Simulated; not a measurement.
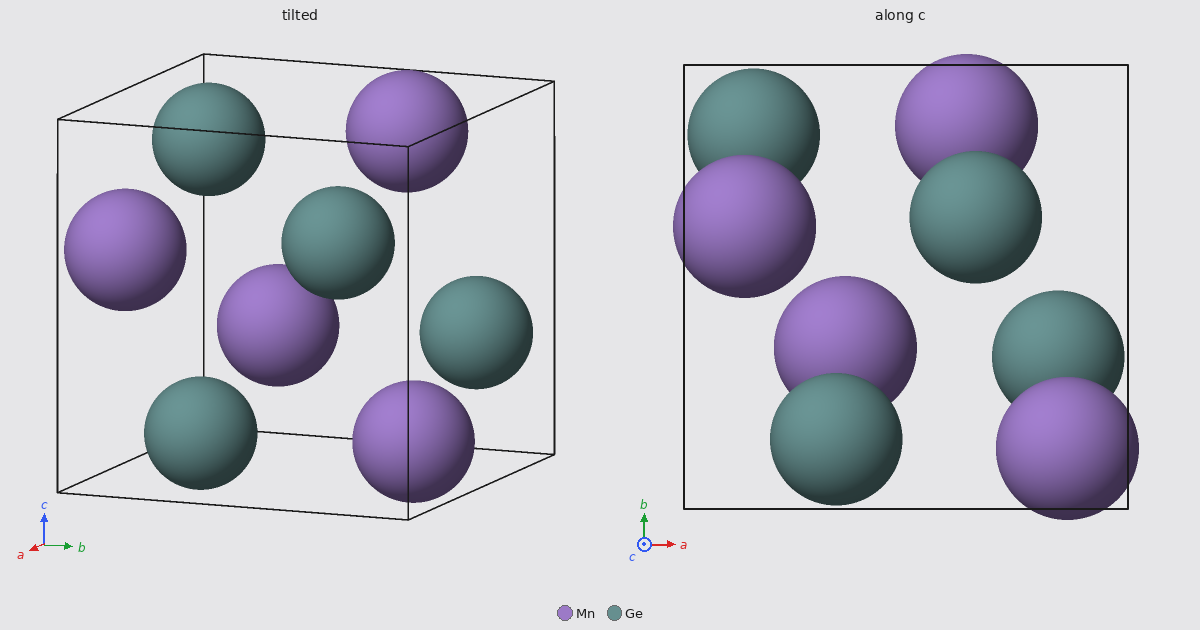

This spheres-only model is shown slightly off an axis and along the c axis. The parallelepiped is the conventional unit cell. Cell: a = 4.76 Å, b = 4.76 Å, c = 4.76 Å, α = 90.00°, β = 90.00°, γ = 90.00°.

Starting structure: a structure listed in the Materials Project. Earlier steps of the study may have refined or changed the cell and positions. An electronic-structure calculation with the program was run on it.

In words:

Answer. Chemical formula MnGe. Space group: P2_13 (No. 198). Lattice: primitive cubic. The cell comprises 4 formula units: 4 Mn, 4 Ge. Each Mn is bonded to seven Ge at about 2.4 to 2.7 Å. Ge is surrounded by seven Mn at about 2.4 to 2.7 Å. Some metal-metal contacts may not be counted.

Computed with DFT PBE, scalar-relativistic, plane waves, PAW. Settings: a kinetic-energy cutoff of 420 eV, an 8×8×8 sampling of the Brillouin zone, Gaussian smearing of 0.1 eV, collinear spins.

Which atoms carry magnetic moments in this run, and how do they order?

Answer. The state reached is ferromagnetic. Sizes: Mn 2.1 μB; net moment 8.0 μB in the run's cell of 8 atoms.

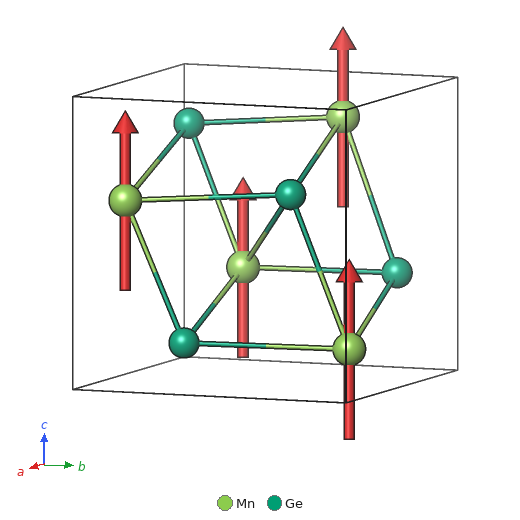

Site moments above 0.25 μB as arrows, small induced ones on non-metal atoms left out (red along the largest or up, blue against, purple across). The run's cell of 8 atoms is drawn.

How large a gap does the method give, if there is one?

Answer. No gap: in this calculation bands cross the Fermi level.

How charged are the atoms, by the Bader scheme?

Answer. Mn +0.30 e; Ge -0.30 e.

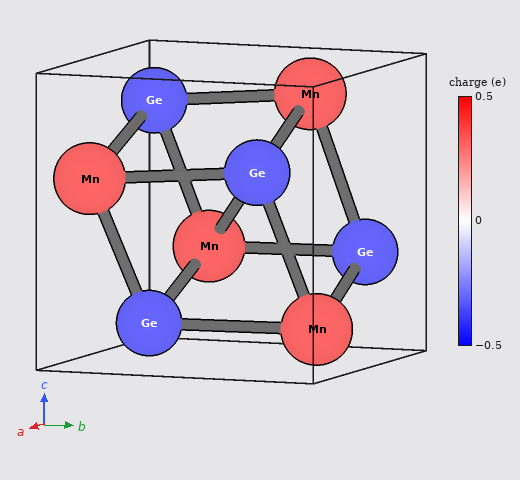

The atoms coloured by those charges. The run's cell of 8 atoms is drawn.

Does this geometry sit at a stationary point of the energy?

Answer. Yes. The largest force is 0.01 eV/Å. The pressure is 0.0 GPa, close to zero.

Timing: the run behind this (8 atoms in its input, 2 SCF iterations) took 5 min of wall time on one thread of Intel Xeon at 2.7 GHz, with a peak memory of 0.97 GiB. Launch command: `dft run input.yaml --threads 1 --pin off --max-ram 2560MiB --backend cpu --events-out ev --progress --plain --runs-dir out`. The host was shared with other jobs. The program was a development build.
